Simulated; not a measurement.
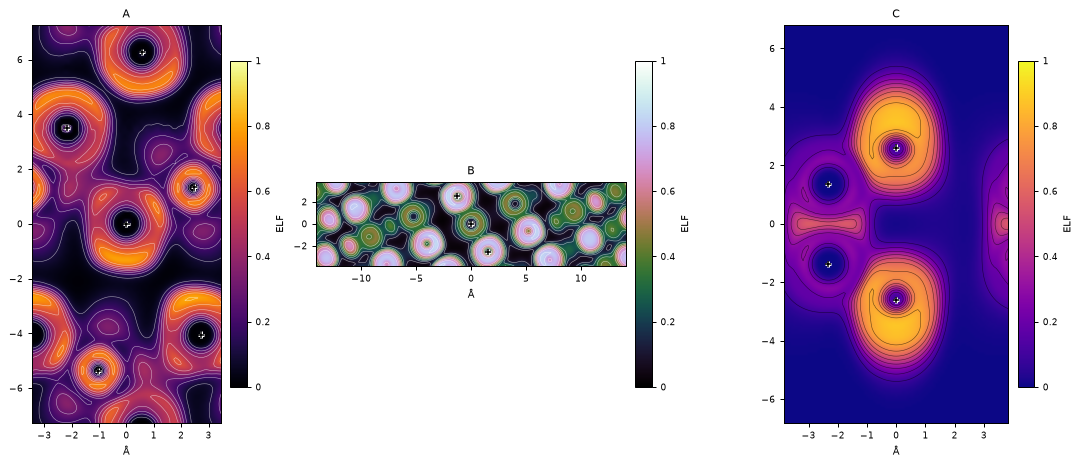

The electron localisation function of 3 systems, each on a plane through atoms (crosses mark nuclei in the plane).

All numbers below come from an electronic-structure code, DFT LDA, scalar-relativistic, plane waves, PAW.

System 1: Te2W, the (100) plane of the conventional cell. Space group Pmn2₁.

```cif
data_structure
_symmetry_space_group_name_H-M 'P 1'
_symmetry_Int_Tables_number 1
_cell_length_a 3.4449
_cell_length_b 6.2164
_cell_length_c 13.8331
_cell_angle_alpha 90.000
_cell_angle_beta 90.000
_cell_angle_gamma 90.000
_cell_volume 296.24
loop_
_atom_site_label
_atom_site_type_symbol
_atom_site_fract_x
_atom_site_fract_y
_atom_site_fract_z
_atom_site_occupancy
Te1 Te 0.50000 0.70780 0.90357 1
Te2 Te 0.00000 0.29220 0.40357 1
Te3 Te 0.00000 0.64272 0.65730 1
Te4 Te 0.50000 0.35728 0.15730 1
Te5 Te 0.50000 0.14648 0.61100 1
Te6 Te 0.00000 0.85352 0.11100 1
Te7 Te 0.00000 0.20199 0.85753 1
Te8 Te 0.50000 0.79801 0.35753 1
W1 W 0.00000 0.45842 0.01523 1
W2 W 0.50000 0.54158 0.51523 1
W3 W 0.50000 0.10290 0.99958 1
W4 W 0.00000 0.89710 0.49958 1
```

System 2: InSe, the (110) plane of the calculation cell, a cut from vacuum to vacuum. 

System 3: Bi2Se3, the (111) plane of the conventional cell. Space group R-3m; computed pressure about 3 GPa in this cell.

Q: Which map belongs to which system?

A: Panel A is system 1, Te2W: the plane holds Te and W. Te–W (2.79 Å): the ELF peaks at about 0.70 between the atoms. Panel B is system 3, Bi2Se3: the plane holds Bi and Se. Bi–Se (2.82 Å): the ELF is about 0.45 at the midpoint and 0.35 at its lowest between the atoms. Panel C is system 2, InSe: the plane holds Se and In. In–Se (2.63 Å): the ELF is about 0.50 at the midpoint.

Wall time of the runs: LDA relaxation (4 atoms), 46 s on 8 threads; LDA cell relaxation (2 runs, 5 to 12 atoms), 46 s to 5.2 min each on 8 to 16 threads. They ran on Arm Neoverse N1. Launch command of the longest: `dft run input.yaml --threads 16 --pin off --max-ram 24576MiB --backend cpu --events-out ev --progress --plain --runs-dir out`. Each time covers all that its run computed. The hosts were shared with other jobs. The program was a development build.
